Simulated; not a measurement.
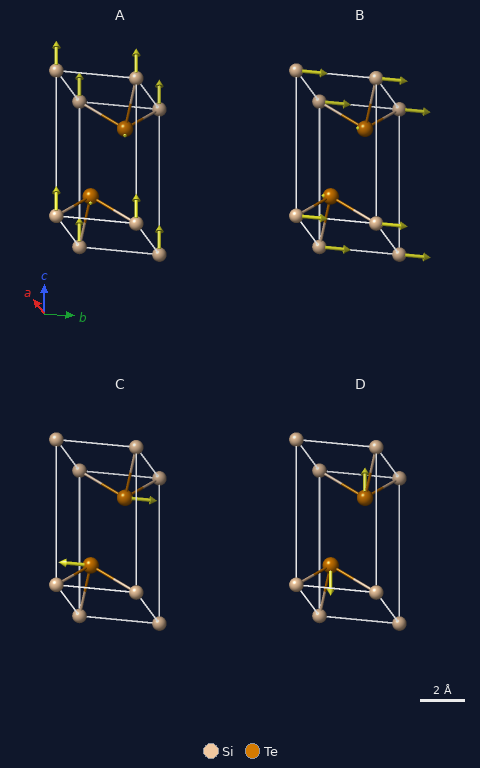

Four optical modes of a crystal of SiTe2 at the zone centre, in no order (one member of each degenerate set). The yellow arrows give the relative displacements of the atoms. A ball-and-stick model of the cell of the calculation, seen from a free direction.

The calculation used DFT PBE, scalar-relativistic, plane waves, PAW. Settings: plane-wave cutoff 420 eV; k-point mesh 12 × 12 × 8; occupations fermi dirac; smearing width 0.15 eV; no spin polarisation.

The frequencies depend somewhat on the k-mesh and the smearing.

Q: Order them from the lowest to the highest frequency (imaginary ones first).

A: C (79 cm⁻¹), D (138 cm⁻¹), B (196 cm⁻¹), A (290 cm⁻¹). C, E_g: The Si atoms stay at rest; all motion is along b; atoms of one kind move against one another, with no net shift of their sublattice. D, A₁g: The Si atoms stay at rest; all motion is along c; atoms of one kind move against one another, with no net shift of their sublattice. B, E_u: The Si sublattice moves against the Te sublattice, along b; the kinetic energy is shared as Si 90 %, Te 10 %. A, A₂u: The Si sublattice moves against the Te sublattice, along c; the kinetic energy is shared as Si 90 %, Te 10 %. The crystal is metallic in this run.

Limits of the set-up: without a dispersion correction the spacing of layers or molecules that only dispersion holds together is unreliable.

A run of the PBE phonon calculation behind this took 10 min (wall time) on one thread of Intel Xeon Platinum 8259CL (Skylake/Cascade Lake), with a peak memory of 1.7 GiB. Launch command: `dft run input.yaml --threads 1 --pin off --max-ram 2560MiB --backend cpu --events-out ev --progress --plain --runs-dir out`. The host was shared, so the time is rough. The program was a development build.
